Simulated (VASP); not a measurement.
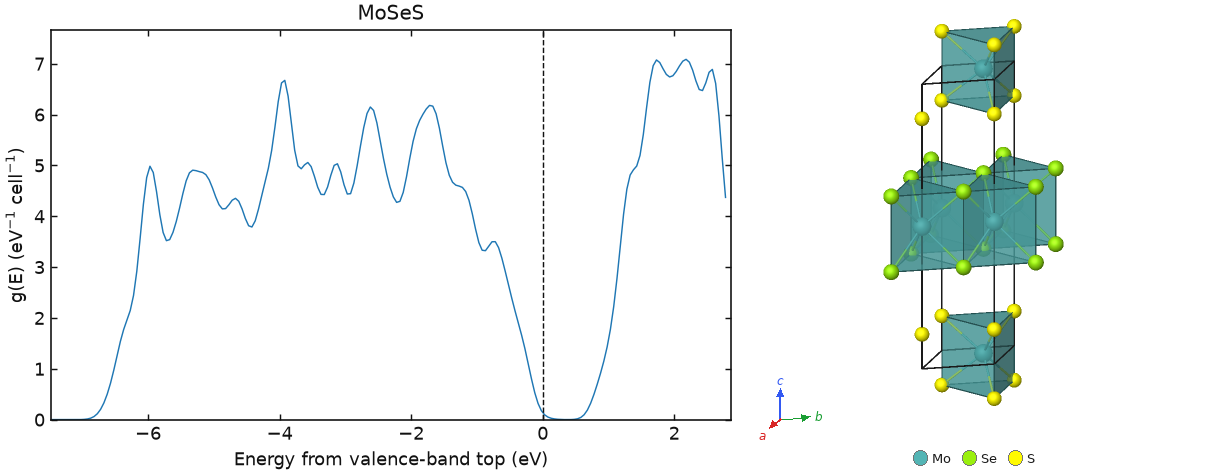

Density of states, beside the structure. Energies are counted from the top of the valence band. The curve is built from the levels of the k mesh with Gaussians 0.3 eV wide, which also blur the band edges.

This input was run:

INCAR:
```
ENCUT = 520.000000
SIGMA = 0.020000
EDIFF = 1.00e-07
GGA = PE
PREC = Accurate
IBRION = -1
ISIF = 2
ISMEAR = -1
NBANDS = 35
NELM = 120
NSW = 0
LASPH = .TRUE.
LCHARG = .FALSE.
LWAVE = .FALSE.
LREAL = .FALSE.
```

KPOINTS:
```
KPOINTS created by Atomic Simulation Environment
0
Gamma
2 10 10
0 0 0
```

POSCAR:
```
Mo Se S
 1.0000000000000000
    12.6910365432999992    0.0000000000000000    0.0000000000000000
     0.0000000000000000    1.6087543783068998    2.7864443201264328
     0.0000000000000000   -1.6087543783068998    2.7864443201264328
 Mo  Se  S
   2   2   2
Cartesian
  0.0000000000000000 -0.0000000000000000  3.4055894243687339
  6.3455182716499996 -0.0000000000000000  1.5479598776177781
  8.0322494565175653 -0.0000000000000000  3.4055894243687339
  4.6587870867824339 -0.0000000000000000  3.4055894243687339
  1.5409932544517513 -0.0000000000000000  1.5479598776177781
 11.1500432888482468 -0.0000000000000000  1.5479598776177781
```

Run as:
```bash
mpirun -np 1 vasp_std
```

System: MoSeS, space group P-6m2, 6 atoms in the cell, hydrostatic strain −0.6%.

Method: DFT, PBE, plane waves, PAW, 2×10×10 k mesh, Fermi-Dirac smearing of 0.02 eV (VASP).

> Metal or insulator, going by the density of states?

There is a gap; over the k points computed it is 0.70 eV (indirect; the smallest direct gap is 0.85 eV).

> How wide is the upper valence band?

The upper group of valence states starts about 6.7 eV under the valence-band top, with a gap beneath it; it holds about 28 electrons a cell.

Time and hardware: the PBE single point behind this (6 atoms in its input) needed 2.9 min (wall time) on one MPI rank of Intel Xeon Platinum 8488C. The host was shared, so the time is rough.
